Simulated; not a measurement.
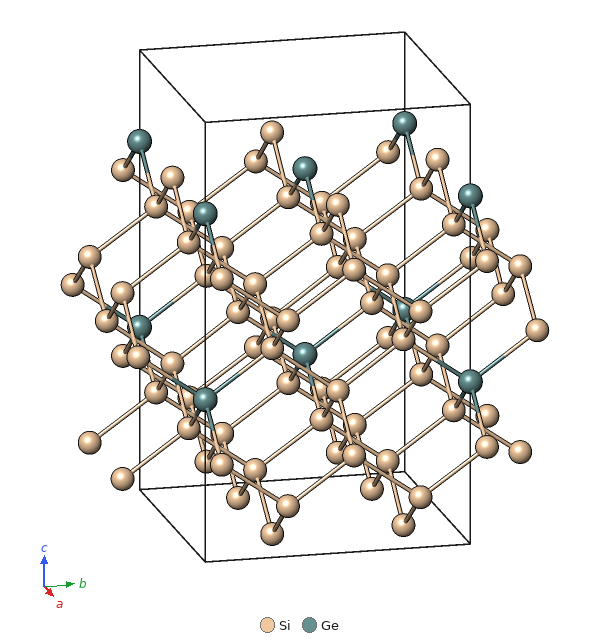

The image is a ball-and-stick drawing of a crystal, viewed slightly off an axis. The wireframe shows the conventional unit cell. The bonded neighbours beyond the faces are included.

Write a short crystallographic description.

- Its composition is Si₇Ge.
- Symmetry: Cmm2 (No. 35), base-centred orthorhombic lattice.
- It has 32 atoms to the cell (28 Si, 4 Ge).
- Ge takes two kinds of site: 2a with two Si in a bent arrangement; 2a with four Si in a tetrahedral arrangement.
- By the bonds in the drawing, the coordination numbers are Si 2 to 4 (mean 3.6).
- The contacts within bonding distance build Si7Ge layers parallel to (001).

Source of the structure: a structure listed in the Materials Project. The crystal was then opened or pressed together across a cut. It was run through an electronic-structure code as a DFT input.

At this level of theory the run's own cell isn't at rest (forces up to 0.8 eV/Å), so its distances can differ from those at equilibrium, the more so the softer the solid.

Timing: the r2SCAN single point behind this (16 atoms in its input) needed 29 s (wall time) on 2 threads of Intel Xeon 6975P-C (Granite Rapids), with a peak memory of 1.4 GiB. The host was shared with other jobs. The program was a development build.
